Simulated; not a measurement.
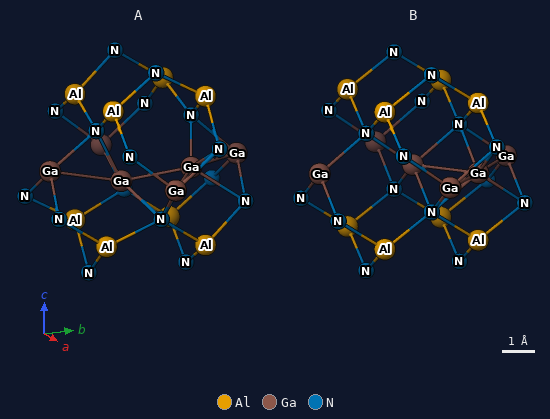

Two geometries of a defect cell of composition Al4Ga5N8, drawn at one scale. One is the start of a relaxation, the other its converged end. The picture is a ball-and-stick view of the atoms within 4.2 Å of the atom that moves most (axes of the larger cell on standard axes (2 times the calculation's cell) (origin shifted)), seen slightly off an axis.

Computed with DFT PBE, scalar-relativistic, plane waves, PAW. Set-up: plane-wave cutoff 420 eV; k-point mesh 3 × 3 × 3; occupations gaussian; smearing width 0.02 eV; collinear spin; atoms relaxed in a fixed cell; force threshold 0.02 eV/Å; at most 60 steps.

### Which geometry has the lower energy?

Structure A is the relaxed one. Case: Ga interstitial, charge +0, atoms relaxed. The energy falls by 3.119 eV per cell of the calculation in 41 accepted moves (48 points after the start). Largest force component: 4.8 eV/Å at the start, 0.01 eV/Å at the end. The line search rejected the trial steps at points 8, 15, 20, 35, 40, 42, 44 of the run, counted from 0. The largest move is that of a Ga atom, 0.74 Å along [0 −2 −1]. Largest moves by element: Ga 0.74 Å, N 0.36 Å, Al 0.24 Å. The cell doesn't change. Some distances before and after: Ga–N 1.968 → 3.062 Å, Ga–Ga 3.168 → 2.405 Å, Al–Ga 3.162 → 2.413 Å, Ga–Ga 2.213 → 2.565 Å. New bonds form: Ga–Ga (3.17 → 2.40 Å). Bond angles that change, for instance: Al–N–Ga 177.9° → 142.0°, Al–N–Ga 109.3° → 74.9°, Ga–N–Ga 107.2° → 76.8°. The program noted that the starting moments weren't kept. The run may lie on a higher electronic state than the lowest, so the end point isn't shown to be the ground-state structure. Cost: 31 min on 4 threads of Intel(R) Xeon(R) Processor @ 2.50GHz (Skylake/Cascade Lake), with other jobs on the host, peak memory 0.86 GiB.

Limits of the set-up: the periodic images lie only 6.3 Å apart, so the values are limited by the cell's size.
